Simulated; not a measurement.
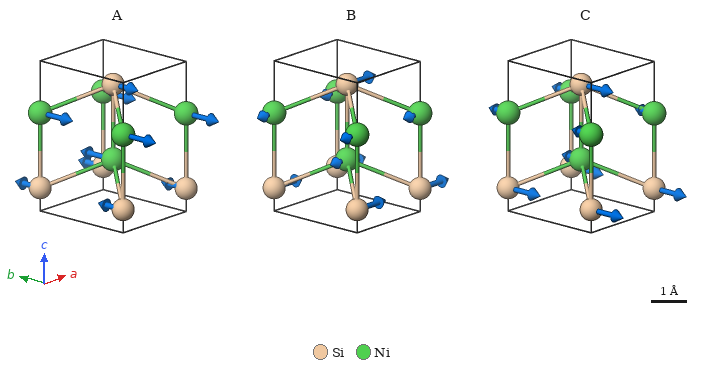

Modes of a crystal of SiNi relaxed at 25 GPa, space group Pmmn (No. 59), at the zone centre. The blue arrows are the displacements of the atoms (eigenvector over the root of the mass), of arbitrary overall length and sign. A ball-and-stick model of the cell of the calculation, seen from a free direction.

These are results of DFT PBE, scalar-relativistic, plane waves, PAW, not measurements.

The frequencies depend somewhat on the k-mesh and the smearing.

> Give the symmetry species and the selection rules of each.

A is B₃g, Raman-active by symmetry (232 cm⁻¹). B is B₃u, infrared-active by symmetry (287 cm⁻¹). C is B₂u, infrared-active by symmetry (333 cm⁻¹). The crystal has a centre of inversion, so no mode is both. In a metal the free carriers screen the infrared response.

Limits of the set-up: an element that often carries a moment was run without spin polarisation.

Time and hardware: the PBE phonon run behind this took 2.6 min of wall time on 2 threads of Arm Neoverse V1, with a peak memory of 1.9 GiB. The host was shared with other jobs. The program was a development build.
